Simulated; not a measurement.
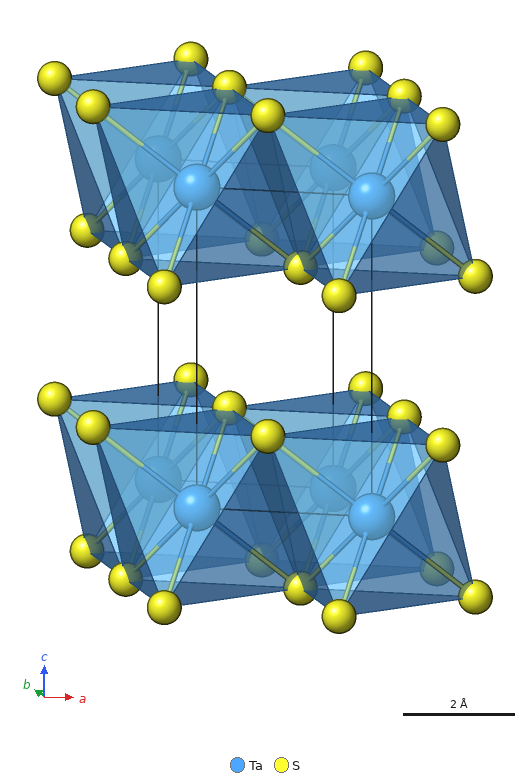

The input geometry (polyhedral view of the cell of the calculation, seen slightly off an axis; polyhedra are completed across the faces of the cell). An atom can appear more than once, as a periodic image.

# Single-point calculation, with input and output: TaS2

System: TaS2 (3 atoms in the cell).
Method: DFT PBE, scalar-relativistic, plane waves, PAW, spin-polarised.

The structure derives from an entry of the Crystallography Open Database. It belongs to a series of runs on one base structure; here: states of the whole zone by energy, transport at constant relaxation time.

Input file
```yaml
crystal:
  lattice:
    - [3.3380040275, 0.0, 0.0]
    - [-1.6690020137, 2.8907962857, 0.0]
    - [0.0, 0.0, 5.9021981576]
  atoms:
    - { symbol: Ta, position: [0.0, 0.0, 0.0], spin: 0.05 }
    - { symbol: S, position: [0.3333333333, 0.6666666667, 0.2614569314] }
    - { symbol: S, position: [0.6666666667, 0.3333333333, 0.7385430686] }
basis:
  ecutwfc: 420
  ecutrho_ratio: 4
kpoints:
  mp_grid: { grid: [12, 12, 6] }
hamiltonian:
  xc: pbe
scf:
  occupations: { method: gaussian, width: 0.05 }
  lower_state_search: "off"
output:
  forces: true
  stress: true
  eigenvalues: true
  populations: true
  states_by_energy: { minimum_broadening: 0.05 }
magnetization:
  spin_polarized: true
checkpoint:
  read: start.run
  write: ck
  compress: false
  write_wavefunctions: false
  write_every: 100000
```

Hardware: 4 threads of Arm Neoverse V2, 24 GiB of memory available, shared host.

Run as:
```bash
dft run input.yaml --threads 4 --pin off --max-ram 9216MiB --backend cpu --events-out ev --progress --plain --runs-dir out
```

The program's output
```
Engine: dft, aarch64-unknown-linux-gnu
Pseudopotentials: kind: paw
Pseudopotential: Ta, paw, valence charge 13, recommended cutoff 420 eV (normal), Ta.paw
Pseudopotential: S, paw, valence charge 6, recommended cutoff 420 eV (normal), S.paw
Functional definition: PBE
  parameter kappa = 0.804
  parameter beta = 0.06672455060314922
  exchange = pbe_x(kappa = kappa, mu = beta*pi^2/3)
  correlation = pbe_c(beta = beta)
Crystal: 3 atoms, lattice volume = 56.953 Å³
Basis set: ecut = 420 eV, 1135 PW (Γ), exchange–correlation on 48×48×80 points (8 copies of the dense FFT grid, shifted against one another)
Bands: 17, of which v1, the nominal top of the filled ones, is band 13 counted from 1 (12 counted from 0)
Symmetry: 12 space group operations
Space group: P-3m1 (ITA 164), of the structure as read, at distance tolerance 3.8e-5 Å
Magnetic group: BNS 164.85 (UNI 1315), of the structure as read, at distance tolerance 3.8e-5 Å
k-points: 100 of 864
Non-local potential: Ta, projectors of the file, l = 0: 3, l = 1: 2, l = 2: 2, l = 3: 1
Non-local potential: S, projectors of the file, l = 0: 2, l = 1: 2, l = 2: 2
PAW form: soft (Blöchl's): semilocal exchange-correlation on the pseudo side does not see the compensation charge
PAW one-centre angular grid: Ta, 590 points (default); XC on 64 Gauss nodes
PAW one-centre angular grid: S, 110 points (default); XC on 64 Gauss nodes
Initial density: read from a saved state, or passed on in memory by an earlier SCF of this step, an earlier step, the calling program or the single point that the run made first
Starting moments: Σ|m| = 0.05 μB on 1 of 3 sites; this step starts from the density that it was given
Initial wavefunctions: pseudopotential atomic-orbital guess
Functional: x = pbe(κ = 0.804, μ = 0.2195149727645171), c = pbe(β = 0.06672455060314922)
iter 1 solved again at ethr=2.39e-7 eV; its pass at ethr=3.10e-3 eV (dr2=5.97e-5 eV) is discarded
SCF iter   1: F=—  HF=-11739.448620 eV  |F-HF|=—  |Δ(HF+E_count)|=         —  Δρ=2.84e-7 (↑2.84e-7 ↓2.83e-7)  dr2=1.56e-10  dr2_m=1.12e-15  M=0.000 μB ∫|m|=0.000 μB  β_m=0.30  ethr=2.39e-7  ⟨swp⟩=3.0  Hψ=28150  notcnv=0
eigensolver tolerance schedule: the retry pair's looser diagonalisation over-reported the residual by 383617.93 of it (diagonalisation noise at an unbounded share of the residual, at the tolerance the schedule requests for it); recorded, not acted on — ethr = c·dr2/N_el stays at c = 1.0e-1
preconditioner: auto → Kerker (q_TF=auto, 2.378 Å⁻¹)  [metal: Δε(μ)=0.029 eV  Ē_g=8.800 eV  σ=0.050 eV  W_gap=0.30  n_scr=10 (ndim 8)  ℏωp=20.3 eV  f_vac=0.008  D(μ)=1.58/eV (n_scr^D=10)]
spin=Collinear: Kerker preconditioning applied to the charge; magnetization (m = ρ↑ − ρ↓) channel mixes plain (no charge-response kernel on spin).
SCF iter   2: F=-11739.448620 eV  HF=-11739.448620 eV  |F-HF|=7.28e-12  |Δ(HF+E_count)|=   3.70e-9  Δρ=6.85e-8 (↑6.85e-8 ↓6.84e-8)  dr2=1.34e-11  dr2_m=5.90e-17  M=0.000 μB ∫|m|=0.000 μB  ethr=1.00e-12  ⟨swp⟩=6.2  Hψ=14189  notcnv=0
WARN: the starting moments were not kept: the SCF closed with an absolute magnetisation of 8.3e-9 μB, where they sum to 0.05 μB in size (1 site). That is at most 0.1 of that sum. Measured as dr2_m measures the in/out step, that magnetisation stands 6.7e-18 eV from none, at or under the dr2_threshold of 1.0e-7 eV: it is no larger than a step whose dr2_m would equal this threshold. The system may hold no moment; this SCF shows only that its start led to no more than that. This SCF took its magnetisation from a saved state (the deck's checkpoint.read, a session's seed or a resume), or from the single point or search that the run made first, and not from the starting moments. Where the run's atoms have moved since that state, how it is taken is a key of its own (checkpoint.density_extrapolation: follow_atoms, where typed, takes the whole of its magnetisation to them with its atoms, but for some exceptions; the density_extrapolation keyword of a session's seed is the same key). To be rid of a resumed run's state, run its deck in a fresh run directory. To be rid of the state of a single point that the run made first, give starting moments in the input or, where a deck that gives them still makes one, type scf.lower_state_search: off. To try another start, run it without that state.
SCF 1 converged in 2 iterations: F = -11739.448620 eV  dr2 = 1.34e-11
  greatest PAW one-centre occupation: 0.999 electrons in one spin orbital (limit 2), on the Ta atom at site 0 (counted from 0), in its partial waves of l = 0
NSCF: frozen V_eff on 8 k-points
SCF converged after 2 iterations
Magnetization: 0.0000 μB (12.5000 up, 12.5000 down)
Absolute magnetization: 0.0000 μB (∫|ρ↑−ρ↓|, with the PAW one-centre terms)
Spin contamination: 0.0000 ħ² per cell (⟨S²⟩ above its minimum at these occupations)
Per-site moments (μB) at R_I (Å): [(2.1466220543157458e-9, 1.018421136765488), (8.243553335314868e-10, 1.018421136765488), (8.243553919301878e-10, 1.0184211367654883)]
Free energy (F): -11739.448620 eV
Harris-Foulkes:  -11739.448620 eV  (|F-HF|=7.28e-12)
Internal energy: -11739.446650 eV  (E = F + TS)
E sigma→0 (E₀):  -11739.447635 eV
Entropy (-TS):   -0.001970 eV (-0.657 meV/atom)
Fermi energy:    10.677361 eV
--- Per-component energies (eV) ---
  E_band       = -183.639766
  E_kinetic    = 580.555160
  E_local      = -1351.399143  (includes V_loc(G=0)·N_el)
  E_nonlocal   = 71.198238
  E_hartree    = 509.477369
  E_xc         = -413.461992
  E_vxc        = -379.975907  (∫ρ·V_xc dr)
  E_paw        = -9597.215745  (= ΣΔE_a)
  E_vpaw       = -122.972967  (= ΣTr[D̂ρ^β])
  E_aug_tail   = 0.000149  (compensation charges beyond the density's cutoff)
  E_ewald      = -1538.600687
  E_smearing   = -0.001970  (= −TS)
  E_closure    = 0.000000  (closes the sum)
  Σ components = -11739.448620   (vs F -11739.448620, Δ=0.00e0)
--- Forces (eV/Å), atoms counted from 1 ---
  atom   1  Ta     0.00000000    -0.00000000     0.00000000
  atom   2  S     -0.00000000     0.00000000     0.01025286
  atom   3  S      0.00000000    -0.00000000    -0.01025286
  max |Σ_I F_I| component: 2.31e-18 eV/Å
--- Stress (GPa, compression-positive) ---
        2.910505      -0.000000       0.000000
       -0.000000       2.910505      -0.000000
        0.000000      -0.000000       2.958465
  P = ⅓ Tr σ = 2.9265 GPa (29.265 kbar)
--- Band table (eV; the first three rows and the last of 200) ---
  k-point 0 ↑: bands = ["-58.0810", "-24.5464", "-24.5160", "-24.5160", "-4.2804", "-2.3520", "3.6981", "6.8934", "6.8934", "9.4258", "10.0720", "10.0720", "10.6724", "10.8799", "10.8799", "14.4438", "14.4438"]
  k-point 1 ↑: bands = ["-58.0810", "-24.5465", "-24.5160", "-24.5160", "-4.2133", "-2.4854", "3.9579", "6.9031", "6.9031", "8.7075", "10.0263", "10.0263", "10.8721", "10.8721", "11.1351", "14.5542", "14.5542"]
  k-point 2 ↑: bands = ["-58.0810", "-24.5465", "-24.5160", "-24.5160", "-4.0459", "-2.7765", "4.6013", "6.9228", "6.9228", "7.6000", "9.9381", "9.9381", "10.8562", "10.8562", "11.5869", "14.7834", "14.7834"]
  k-point 99 ↓: bands = ["-58.0658", "-24.7228", "-24.7228", "-24.4810", "-2.1207", "-2.1207", "5.2909", "5.2909", "5.4137", "6.8352", "7.1703", "7.1703", "11.9659", "11.9659", "12.2370", "15.8024", "15.8024"]
--- Löwdin populations: 3 sites ---
  site symbol       q [e]    m [muB]
     0     Ta     12.4173     0.0000
     1      S      6.1942     0.0000
     2      S      6.1942     0.0000
  spilling = 0.007776 (of n_electrons = 25.000000)
```

File populations.tsv
```
# site	symbol	l	j	q_up	q_dn
# orbitals = lowdin
# n_electrons = 25.000000
# spilling = 0.007776
0	Ta	0_5S	-	0.986359	0.986359
0	Ta	0_6S	-	0.302461	0.302461
0	Ta	1_5P	-	2.998396	2.998396
0	Ta	2_5D	-	1.921419	1.921419
1	S	0_3S	-	0.884098	0.884098
1	S	1_3P	-	2.212985	2.212985
2	S	0_3S	-	0.884098	0.884098
2	S	1_3P	-	2.212985	2.212985
```

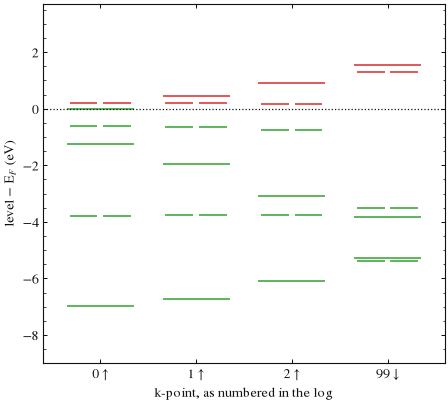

Kohn–Sham levels near the Fermi level (dotted) at the few k-points that the log prints; levels within 0.02 eV of each other stand side by side. The system is metallic on the full mesh.

Results in brief

```csv
quantity,value
outcome,converged
space group (tolerance 0.01 Å),P-3m1 (164)
electrons treated,25
free energy,−11739.4486 eV
Fermi energy,10.677 eV
gap on the k-point mesh,none (metallic)
net moment of the cell,0.00 μB
integrated absolute moment,0.00 μB
pressure,2.93 GPa
largest force (length of the vector),0.010 eV/Å
wall time,2.2 min (CPU time 8.1 min)
peak memory,1.2 GiB
```

Notes

Warnings of the run: some starting moments were not kept; the state was not tested for a lower one. Spin–orbit coupling is left out, which matters for Ta.
